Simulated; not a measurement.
## A series of single points on Ta₁₆Cu

System: Ta₁₆Cu (slab, 17 atoms in the cell).
Method: DFT PBE+D3(BJ), scalar-relativistic, plane waves, PAW, PAW set soft_1, no spin polarisation.

The 6 runs differ only in the geometry, by a shift of atoms along one path in a fixed cell. The shift s is measured from run 4: Cu17 moves along the Cartesian direction (0.00, 1.00, 0.00). The structure derives from an entry of the Crystallography Open Database.

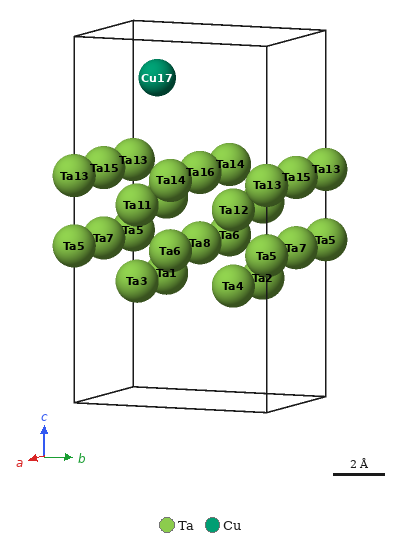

Figure 1. The structure of run 4 (spheres-only view of the cell of the calculation, with the vacuum cut short, seen slightly off an axis; atoms are numbered from 1 in the order of the input). An atom can appear more than once, as a periodic image.

## Input of run 4
```yaml
crystal:
  lattice:
    - [5.9135916901, 0.0, 0.0]
    - [0.0, 8.3630815705, 0.0]
    - [0.0, 0.0, 21.7003937749]
  atoms:
    - { symbol: Ta, position: [0.25, 0.25, 0.1843284524] }
    - { symbol: Ta, position: [0.25, 0.75, 0.1843284524] }
    - { symbol: Ta, position: [0.75, 0.25, 0.1843284524] }
    - { symbol: Ta, position: [0.75, 0.75, 0.1843284524] }
    - { symbol: Ta, position: [0.0, 0.0, 0.2524561526] }
    - { symbol: Ta, position: [0.0, 0.5, 0.2524561526] }
    - { symbol: Ta, position: [0.5, 0.0, 0.2524561526] }
    - { symbol: Ta, position: [0.5, 0.5, 0.2524561526] }
    - { symbol: Ta, position: [0.25, 0.25, 0.3251064969] }
    - { symbol: Ta, position: [0.25, 0.75, 0.3251064969] }
    - { symbol: Ta, position: [0.75, 0.25, 0.3251064969] }
    - { symbol: Ta, position: [0.75, 0.75, 0.3251064969] }
    - { symbol: Ta, position: [0.0, 0.0, 0.3824996846] }
    - { symbol: Ta, position: [0.0, 0.5, 0.3824996846] }
    - { symbol: Ta, position: [0.5, 0.0, 0.3824996846] }
    - { symbol: Ta, position: [0.5, 0.5, 0.3824996846] }
    - { symbol: Cu, position: [0.0833333333, 0.15, 0.5391788691] }
basis:
  ecutwfc: 420
kpoints:
  mp_grid: { grid: [5, 4, 1] }
hamiltonian:
  xc: pbe
  pseudopotentials: { kind: paw, paw: { folder: soft_1 } }
  dispersion: d3bj
scf:
  occupations: { method: gaussian, width: 0.1 }
output:
  forces: true
  eigenvalues: true
efield:
  axis: 3
  dipole_correction: true
  ramp_width: 0.04
```

Command:
```bash
dft run input.yaml --threads 4 --pin off --max-ram 12288MiB --backend cpu --events-out ev --progress --plain --runs-dir out
```

Run 5 differs from it as follows:
```diff
-    - { symbol: Cu, position: [0.0833333333, 0.15, 0.5391788691] }
+    - { symbol: Cu, position: [0.0833333333, 0.2, 0.5391788691] }
```

## Results, with one run withheld

```tsv
run	shift s of Cu17 (Å)	free energy per atom, from the lowest run given (meV)	force along the path (eV/Å)
1	−1.2545	0.00	0.000
2	−0.8363	1.68	−0.133
3	−0.4182	6.16	−0.220
4	0.0000	11.83	−0.226
5	0.4182	?	?
6	0.8363	18.37	0.000
```

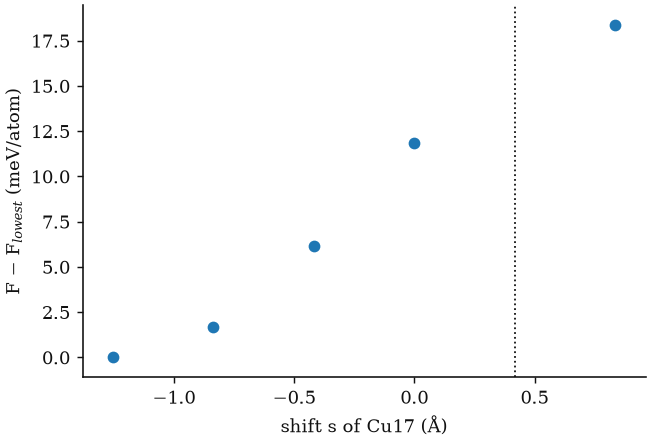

Figure 2. Free energy per atom of the runs given; the dotted line marks run 5.

What should run 5 give?

A cubic polynomial in the coordinate, fitted to the 5 runs given, misses them by at most 0.05 meV per atom. With x = s + 0.3345, it reads F = 7.3107 + 13.314 x + 1.8209 x² − 4.3753 x³ (meV per atom). At run 5 it gives 16.50 meV per atom, and the run itself gives 16.54. The slope of the fit gives a force −dF/ds of −0.147 eV/Å along the path (summed over the atoms that move), and the printed forces give −0.143 eV/Å. The fit has its minimum at s = −1.2124 Å.

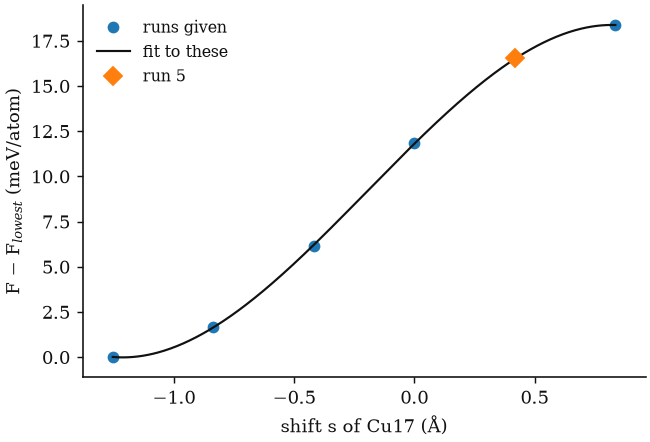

Figure 3. The fit and the withheld run.

## Output, shortened to warnings, some set-up lines, iterations and results (run 5)
```
Basis set: ecut = 420 eV, 20913 PW (Γ), exchange–correlation on 80×120×300 points (8 copies of the dense FFT grid, shifted against one another)
Symmetry: 1 space group operations
k-points: 11 of 20 (time reversal used)
Initial density: superposition of atomic densities (neutral atoms: chi_scale 0, normalization atom)
[...]
SCF iter   1: F=—  HF=-165572.451565 eV  |F-HF|=—  |Δ(HF+E_count)|=         —  Δρ=3.09e-1  dr2=1.89e3  ethr=3.10e-3  p=0.000 e·Å  D=4.10e-7 V/Å  ΔV_dip=-0.00 eV  …
SCF iter   2: F=—  HF=-168390.346487 eV  |F-HF|=—  |Δ(HF+E_count)|=    2.82e3  Δρ=5.81e-1  dr2=3.96e4  ethr=3.10e-3  p=7.132 e·Å  D=1.20e0 V/Å  ΔV_dip=-26.10 eV  …
SCF iter   3: F=—  HF=-165754.734629 eV  |F-HF|=—  |Δ(HF+E_count)|=    2.64e3  Δρ=1.82e-1  dr2=4.03e3  ethr=3.10e-3  p=-3.008 e·Å  D=-5.07e-1 V/Å  ΔV_dip=11.01 eV  …
SCF iter   4: F=—  HF=-165668.595046 eV  |F-HF|=—  |Δ(HF+E_count)|=    8.61e1  Δρ=1.53e-1  dr2=3.03e2  ethr=3.10e-3  p=-10.290 e·Å  D=-1.73e0 V/Å  ΔV_dip=37.65 eV  …
SCF iter   5: F=—  HF=-165610.058957 eV  |F-HF|=—  |Δ(HF+E_count)|=    5.85e1  Δρ=1.26e-1  dr2=1.91e2  ethr=3.10e-3  p=-7.533 e·Å  D=-1.27e0 V/Å  ΔV_dip=27.56 eV  …
[... 20 lines ...]
SCF iter  26: F=—  HF=-165541.464208 eV  |F-HF|=—  |Δ(HF+E_count)|=   3.10e-6  Δρ=4.50e-5  dr2=1.58e-5  ethr=4.33e-7  p=-0.194 e·Å  D=-3.27e-2 V/Å  ΔV_dip=0.71 eV  …
SCF iter  27: F=—  HF=-165541.463845 eV  |F-HF|=—  |Δ(HF+E_count)|=   3.63e-4  Δρ=1.85e-5  dr2=4.18e-6  ethr=6.97e-9  p=-0.194 e·Å  D=-3.27e-2 V/Å  ΔV_dip=0.71 eV  …
SCF iter  28: F=—  HF=-165541.463845 eV  |F-HF|=—  |Δ(HF+E_count)|=   3.30e-8  Δρ=3.21e-6  dr2=1.95e-7  ethr=1.84e-9  p=-0.194 e·Å  D=-3.27e-2 V/Å  ΔV_dip=0.71 eV  …
SCF iter  29: F=-165541.463845 eV  HF=-165541.463845 eV  |F-HF|=1.92e-8  |Δ(HF+E_count)|=   9.31e-8  Δρ=1.87e-6  dr2=5.13e-8  ethr=4.41e-11  p=-0.194 e·Å  D=-3.27e-2 V/Å  …
SCF 1 converged in 29 iterations: F = -165541.463845 eV  dr2 = 5.13e-8
SCF converged after 29 iterations
Free energy (F): -165541.463845 eV
Harris-Foulkes:  -165541.463845 eV  (|F-HF|=1.92e-8)
Internal energy: -165541.354238 eV  (E = F + TS)
E sigma→0 (E₀):  -165541.409041 eV
Entropy (-TS):   -0.109607 eV (-6.447 meV/atom)
Fermi energy:    2.459629 eV
Dipole field:    D = -0.032653 V/Å  (p = -0.193661 e·Å, saw-weighted, corrected)
Work function:   Φ+ = 4.3875 eV   Φ− = 3.6789 eV
Levels:          The Fermi level and band energies are counted from a zero that moves with the ramp; work functions are not
--- Per-component energies (eV) ---
  E_band       = -5707.744565
  E_kinetic    = 6507.537859
  E_local      = -168739.251954  (includes V_loc(G=0)·N_el)
  E_nonlocal   = 735.180454
  E_hartree    = 80997.674539
  E_xc         = -5174.417491
  E_vxc        = -3780.533821  (∫ρ·V_xc dr)
  E_paw        = -134702.456407  (= ΣΔE_a)
  E_vpaw       = -2417.207426  (= ΣTr[D̂ρ^β])
  E_aug_tail   = 0.002487  (compensation charges beyond the density's cutoff)
  E_efield     = 0.003162  (sawtooth field / dipole correction)
  E_vefield    = -8.755472  (∫n·V_field dr)
  E_ewald      = 54840.560619
  E_disp       = -6.187507  (pairwise vdW)
  E_smearing   = -0.109607  (= −TS)
  E_closure    = 0.000000  (closes the sum)
  Σ components = -165541.463845   (vs F -165541.463845, Δ=0.00e0)
--- Forces (eV/Å), atoms counted from 1 ---
  atom   1  Ta    -0.00538313     0.00020438     1.50918678
  atom   2  Ta    -0.00782603    -0.00169632     1.50409270
  atom   3  Ta     0.00369595     0.00189769     1.51172833
  atom   4  Ta     0.00780085     0.01081744     1.53746932
  atom   5  Ta    -0.00422969    -0.03010291    -1.64949063
  atom   6  Ta     0.00263647     0.01317449    -1.62255468
  atom   7  Ta     0.00639492     0.00094236    -1.62600044
  atom   8  Ta    -0.00143688    -0.01745870    -1.58098386
  atom   9  Ta    -0.00266267    -0.00810102    -0.02941058
  atom  10  Ta    -0.02338347    -0.00741228    -0.06352458
  atom  11  Ta    -0.00477713     0.00117217    -0.05738374
  atom  12  Ta     0.01159074    -0.04796368    -0.05666413
  atom  13  Ta     0.06209753     0.38327078     0.71097807
  atom  14  Ta     0.01444707    -0.23984812     0.41564827
  atom  15  Ta    -0.05405247     0.09225312     0.44362480
  atom  16  Ta    -0.00599738    -0.00807603     0.17880712
  atom  17  Cu     0.00108334    -0.14307226    -1.12552273
  max |Σ_I F_I| component: 1.99e-6 eV/Å
```

Notes: Spin–orbit coupling is left out, which matters for Ta.

Timing: 6 timed runs behind this (PBE+D3(BJ) single point; inputs of 17 atoms) took 81 s to 1.8 min of wall time each (median 91 s), on 4 threads of Intel Xeon 6975P-C (Granite Rapids). The hosts were shared, so the times are rough. The program was a development build.
